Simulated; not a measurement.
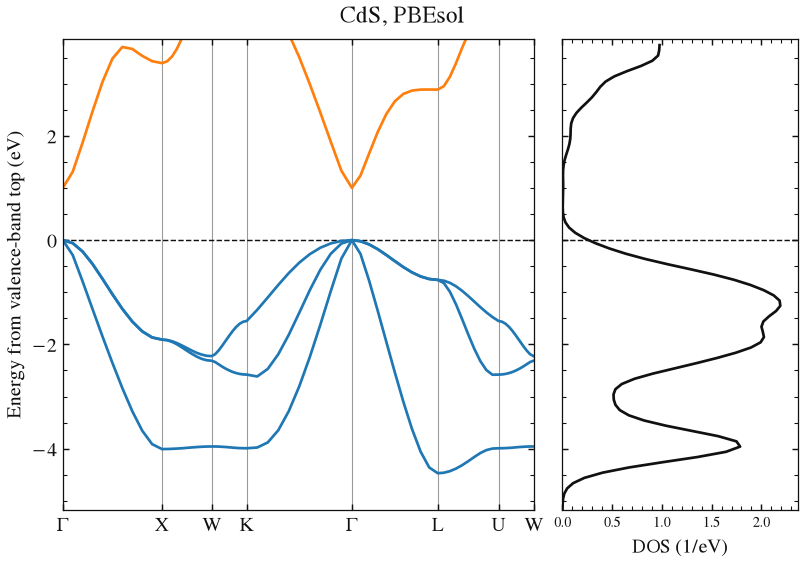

Band structure and density of states. Energies are counted from the top of the valence band. The path runs straight from each named point to the next. The DOS curve is built from the levels of the k mesh with Gaussians 0.55 eV wide, which also blur the band edges; ripples of that width can come from the mesh.

System: zincblende CdS, space group F-43m (No. 216), 2 atoms in the primitive cell.

```cif
data_structure
_symmetry_space_group_name_H-M 'P 1'
_symmetry_Int_Tables_number 1
_cell_length_a 4.1246
_cell_length_b 4.1246
_cell_length_c 4.1246
_cell_angle_alpha 60.000
_cell_angle_beta 60.000
_cell_angle_gamma 60.000
_cell_volume 49.62
loop_
_atom_site_label
_atom_site_type_symbol
_atom_site_fract_x
_atom_site_fract_y
_atom_site_fract_z
_atom_site_occupancy
Cd1 Cd 0.00000 0.00000 0.00000 1
S1 S 0.75000 0.75000 0.75000 1
```

PBEsol, PAW data sets made for the crystal, no spin polarisation, no spin-orbit coupling, 8×8×8 k mesh, Fermi-Dirac smearing of 0.05 eV.

Is there a gap? Give its size, its kind and where the band edges lie.

The bands leave a gap. The gap along this path is 1.00 eV and direct: both edges lie at Γ.

What are the direct gaps at X, L and Γ?

The direct gaps are 5.30 eV at X, 3.65 eV at L and 1.00 eV at Γ.

LDA, GGA and most meta-GGA functionals understate gaps. The usual form of CdS is wurtzite, though both occur.

Run time: the PBEsol band structure behind this (2 atoms in its input) took 19 s of wall time on one thread of Arm Neoverse V1, with a peak memory of 0.48 GiB. Command: `dft run input.yaml --threads 1 --pin off --max-ram 3072MiB --backend cpu --events-out ev --progress --plain --runs-dir out`. The host was shared with other jobs. The program was a development build.
